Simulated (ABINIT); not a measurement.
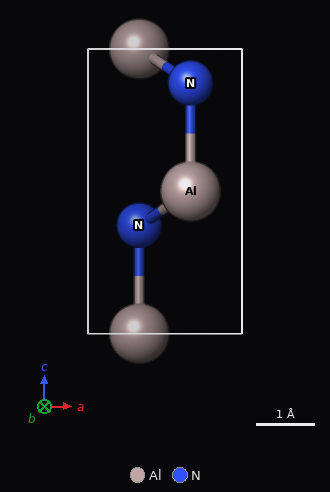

The structure as given in the input (ball-and-stick view of the cell of the calculation, along the b axis). An atom can appear more than once, as a periodic image.

## Run report: AlN, geometry relaxation

AlN (4 atoms in the cell), computed with Kohn-Sham DFT of a periodic cell, PBE with D4, JTH PAW PBE v2.0, no spin polarisation (ABINIT 10.8.3).

The structure derives from an entry of the Crystallography Open Database. The input holds or restrains some coordinates.

Output
```
Step          Energy          fmax
BFGS:    0     -667.116172        0.129590
BFGS:    1     -667.117101        0.074650
BFGS:    2     -667.117618        0.016441
converged True
cell (A) [[3.11115, 0.0, 0.0], [-1.55558, 2.69434, -0.0], [-0.0, 0.0, 4.98268]]
energy -667.117618 eV
forces (eV/A)
[[ 0.      -0.       0.00035]
 [-0.       0.       0.00035]
 [ 0.      -0.      -0.00035]
 [ 0.      -0.      -0.00035]]
stress (GPa, Voigt, tension positive) [0.2365 0.2365 0.2523 0.     0.     0.    ]
```

Trajectory as extended XYZ (Å, eV, eV/Å), 3 frames, from step=0 to step=2
```
4
Lattice="3.1130 0.0000 0.0000 -1.5565 2.6959 0.0000 0.0000 0.0000 4.9810" Properties=species:S:1:pos:R:3:forces:R:3 step=0 energy=-667.11617
Al    1.5565    0.8986    2.4905    0.0000   0.0000  -0.1296
Al    0.0000    1.7973    0.0000    0.0000   0.0000  -0.1296
N     1.5565    0.8986    4.3833    0.0000   0.0000   0.1296
N     0.0000    1.7973    1.8928    0.0000   0.0000   0.1296
4
Lattice="3.1123 0.0000 0.0000 -1.5562 2.6953 0.0000 0.0000 0.0000 4.9818" Properties=species:S:1:pos:R:3:forces:R:3 step=1 energy=-667.11710
Al    1.5562    0.8984    2.4891    0.0000   0.0000  -0.0746
Al    0.0000    1.7969   -0.0019    0.0000   0.0000  -0.0746
N     1.5562    0.8984    4.3859    0.0000   0.0000   0.0746
N     0.0000    1.7969    1.8950    0.0000   0.0000   0.0746
4
Lattice="3.1112 0.0000 0.0000 -1.5556 2.6943 0.0000 0.0000 0.0000 4.9827" Properties=species:S:1:pos:R:3:forces:R:3 step=2 energy=-667.11762
Al    1.5556    0.8981    2.4869    0.0000   0.0000   0.0004
Al    0.0000    1.7962   -0.0044    0.0000   0.0000   0.0004
N     1.5556    0.8981    4.3892    0.0000   0.0000  -0.0004
N     0.0000    1.7962    1.8979    0.0000   0.0000  -0.0004
```

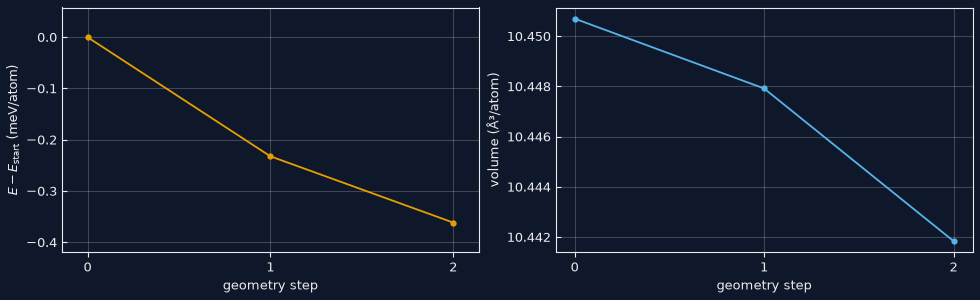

Progress of the restrained relaxation, step by step (steps are counted from 0). The largest moves relative to the cell, 0.004 Å, are those of Al1, Al2, N3 and N4. By element the largest moves are N 0.004 Å, Al 0.004 Å. The volume changes by −0.1 %, with a = b 3.113 → 3.111 Å (−0.1 %), c 4.981 → 4.983 Å (0.0 %). Among the contacts that change: Al1–N3 1.893 → 1.902 Å. The space group stays P6_3mc (No. 186). The energy falls by 0.4 meV per atom in 2 geometry steps. The largest force component goes from 0.13 to 0.00035 eV/Å. (Atoms are counted from 1 in the order of the input.)

This output came from the following input.

Input file
```python
import json, os
import numpy as np
from ase.constraints import FixSymmetry
from ase.optimize import BFGS
from ase.filters import FrechetCellFilter
from ase.units import GPa
from ase.calculators.mixing import SumCalculator
from dftd4.ase import DFTD4
from ase.calculators.abinit import Abinit, AbinitProfile
from ase import Atoms

atoms = Atoms(['Al', 'Al', 'N', 'N'],
              cell=[[3.113, 0.0, 0.0], [-1.5565, 2.695937082, 0.0], [0.0, 0.0, 4.981]],
              scaled_positions=[[0.6666666667, 0.3333333333, 0.5], [0.3333333333, 0.6666666667, 0.0], [0.6666666667, 0.3333333333, 0.88], [0.3333333333, 0.6666666667, 0.38]],
              pbc=True)

profile = AbinitProfile(command='abinit', pp_paths=[os.path.abspath('pseudos')])
params = dict(
    pps='pawxml', xc='PBE',
    chksymtnons=0,
    tolsym=1e-05,
    ecut=707.496,
    pawecutdg=1306.1465,
    pawxcdev=0,
    kptopt=1,
    ngkpt=[8, 8, 5],
    nshiftk=1,
    shiftk=[0.0, 0.0, 0.0],
    ixc=11,
    nband=12,
    occopt=3,
    tsmear=0.05,
    nstep=100,
    tolvrs=1e-09,
    prtwf=0,
    prtden=0,
    ecutsm=0.5,
)

atoms.calc = SumCalculator([Abinit(profile=profile, directory='run', **params), DFTD4(method='pbe')])
atoms.set_constraint(FixSymmetry(atoms, symprec=1e-4))
opt = BFGS(FrechetCellFilter(atoms), trajectory='opt.traj')
converged = opt.run(fmax=0.05, steps=30)
print('converged', converged)
print('cell (A)', np.round(atoms.cell[:], 5).tolist())
energy = atoms.get_potential_energy()
forces = atoms.get_forces()
stress = atoms.get_stress()
print(f'energy {energy:.6f} eV')
print('forces (eV/A)')
print(np.round(forces, 5))
print('stress (GPa, Voigt, tension positive)', np.round(stress / GPa, 4))
json.dump(dict(energy=energy, forces=forces.tolist(), stress=stress.tolist(), cell=atoms.cell.tolist(), frac=atoms.get_scaled_positions(wrap=False).tolist()), open('results.json', 'w'))
```

File abinit.in
```
chksymtnons 0
ecut 707.496 eV
ecutsm 0.5
ixc 11
kptopt 1
natom 4
nband 12
ngkpt
8 8 5
nshiftk 1
nsppol 1
nstep 100
occopt 3
pawecutdg 1306.1465 eV
pawxcdev 0
prtden 0
prtwf 0
shiftk
0.0 0.0 0.0
tolsym 1e-05
tolvrs 1e-09
tsmear 0.05 eV
#Definition of the unit cell
acell
1.00000000000000 1.00000000000000 1.00000000000000 Angstrom
rprim
3.11115479444605 0.00000000000000 0.00000000000000
-1.55557739722302 2.69433908709603 -0.00000000000000
-0.00000000000000 0.00000000000000 4.98268055584160
chkprim 0 # Allow non-primitive cells
#Definition of the atom types
ntypat 2
znucl 7 13
#Enumerate different atomic species
typat
 2 2 1 1
pseudos "./pseudos/N.GGA_PBE-JTH.xml,
./pseudos/Al.GGA_PBE-JTH.xml"
#Definition of the atoms
xcart
2.93961524858772 1.69718765474661 4.69955626712412
0.00000000029396 3.39437530966294 -0.00839454441265
2.93961524858772 1.69718765474661 8.29438797271736
0.00000000029396 3.39437530966294 3.58643716118059
chkexit 1 # abinit.exit file in the running directory terminates after the current SCF
```

Run as:
```bash
python run.py
```

Results in brief

- outcome: converged under the restraints of the input
- space group (tolerance 0.01 Å): P6₃mc (186)
- electrons treated: 16
- free energy: −667.1177 eV
- dispersion energy: −1.2265 eV
- gap on the k-point mesh: 4.19 eV
- pressure: −0.24 GPa
- final volume: 41.77 Å³
- largest force (length of the vector) at the end, held atoms and coordinates included: under 0.001 eV/Å
- final cell: a = 3.111 Å, b = 3.111 Å, c = 4.983 Å, α = 90.00°, β = 90.00°, γ = 120.00°
- hardware: 1 thread of Arm Neoverse V1, 24 GiB of memory available, shared host
- wall time: 86 s
- peak memory: 0.11 GiB
